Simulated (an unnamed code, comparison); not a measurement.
System: YCuAl (hexagonal ZrNiAl type), space group P-62m (No. 189).

Method: density functional and related methods for the ideal system with static nuclei, beside a published experiment (unnamed code).

```tsv
setting	value
measurement temperature	300 K
```

The measurement: powder XRD, Rietveld; arc-melted nonmagnetic reference.

Settings: LDA: 420 eV, k mesh 6×6×10, own relaxed cell; PBE: 420 eV, k mesh 6×6×10, own relaxed cell; PBE+D3(BJ): 420 eV, k mesh 6×6×10, own relaxed cell; PBEsol: 420 eV, k mesh 6×6×10, own relaxed cell; r2SCAN: 500 eV, k mesh 6×6×10, own relaxed cell.

Predict the lattice constant c (P-62m, standard setting) by several levels of theory beside the measured value. The cases: LDA; PBE; PBE+D3(BJ); PBEsol; r2SCAN.

The measured value is 4.0382 ± 0.0003 Å. Nearest: PBE. From nearest to farthest: PBE 4.023 (−0.4 %); r2SCAN 4.009 (−0.7 %); PBE+D3(BJ) 3.973 (−1.6 %); PBEsol 3.965 (−1.8 %); LDA 3.914 (−3.1 %) (values in Å). All levels lie below the measurement.

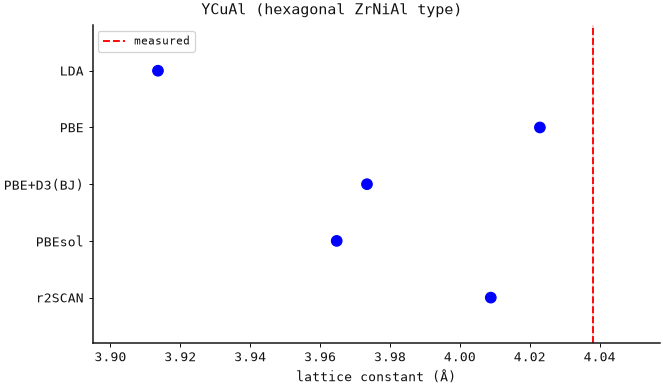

Note: about the measurement and the calculation: same lattice constant in the same hexagonal setting; measured at 300 K, computed for static nuclei; runs made as convergence tests (coarser mesh, lower cutoff, thinner slab) are left out here.

Notes kept with the whole set of runs made for this paper; some concern runs or levels that aren't shown here:
- The levels marked 'coarse k mesh' or 'cutoff lowered' are unconverged on purpose, to show what the saving costs.
- The levels differ in their occupations: smearing of 0.15 eV for PBE, coarse k mesh; smearing of 0.1 eV for LDA, PBE, PBE+D3(BJ), PBEsol, r2SCAN.

Wall time of the runs with 9 atoms in the input, where recorded: PBE single point (2 runs), 3.5 to 4.3 s each on 1 to 4 threads; PBE cell relaxation (3 runs), 22 s to 2.2 min each on 1 to 4 threads; PBE+D3(BJ) cell relaxation, 94 s on 4 threads; LDA cell relaxation, 2.1 min on 4 threads; PBEsol cell relaxation, 2.1 min on 4 threads; r2SCAN cell relaxation, 3.5 min on 4 threads. They ran on AMD EPYC 7R43 (Zen 3) or Intel Xeon 6975P-C (Granite Rapids). Each time covers all that its run computed. The hosts were shared, and the unnamed code was a development build.
